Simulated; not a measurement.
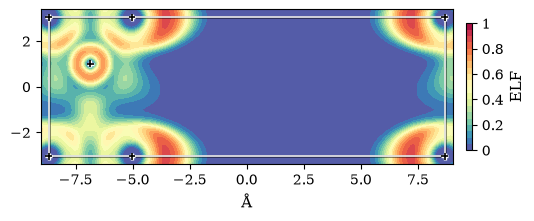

The electron localisation function on a plane through atoms (crosses mark nuclei in the plane).

Level of theory: DFT PBE+D3(BJ), scalar-relativistic, plane waves, PAW.

Candidates:
A. Te2W, a = 3.51 Å, b = 3.51 Å, c = 17.35 Å, α = 90.00°, β = 90.00°, γ = 120.00°. Space group P-6m2; a cell that goes back to a database of computed crystals (as listed there, or changed since), not necessarily the ambient phase.
B. In12Se11, a = 8.60 Å, b = 8.60 Å, c = 8.79 Å, α = 105.68°, β = 105.70°, γ = 90.92°. Space group P1; a generated structure, not necessarily the stable one.

Which system is this?

Candidate A: Te2W on the (110) plane of the conventional cell, which holds Te and W. Te–W (2.73 Å): the ELF peaks at about 0.65 between the atoms.

Timing: of two timed runs behind this, the shorter needed 69 s of wall time and the longer 2.8 min, on 1 to 4 threads of Intel Xeon Platinum 8259CL (Skylake/Cascade Lake) or Intel Xeon Platinum 8375C (Ice Lake). Shared hosts; development build.
